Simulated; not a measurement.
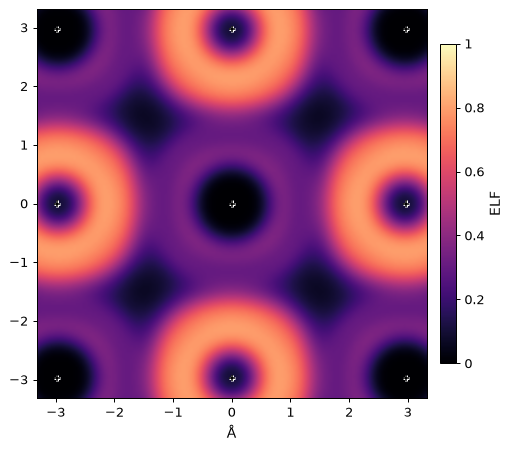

The electron localisation function on a plane through atoms (crosses mark nuclei in the plane).

The calculation used DFT PBEsol, scalar-relativistic, plane waves, PAW.

Candidates:
A. SnSe, a = 5.95 Å, b = 5.95 Å, c = 5.95 Å, α = 90.00°, β = 90.00°, γ = 90.00°. Space group Fm-3m.
B. CuO, a = 2.89 Å, b = 2.89 Å, c = 5.09 Å, α = 89.96°, β = 89.96°, γ = 89.85°. Space group Cccm; a cell that goes back to a database of computed crystals (as listed there, or changed since), not necessarily the ambient phase; computed without spin polarisation.

> Which candidate gave the map?

Candidate A: SnSe on the (010) plane of the conventional cell, which holds Sn and Se. Sn–Se (2.97 Å): the ELF is about 0.40 at the midpoint.

Time and hardware: of two timed runs behind this (PBEsol cell relaxation), the shorter needed 12 s of wall time and the longer 4.3 min, on one thread of Intel Xeon Platinum 8488C (Sapphire Rapids) or Intel Xeon at 2.5 GHz (Skylake/Cascade Lake). Shared hosts; development build.
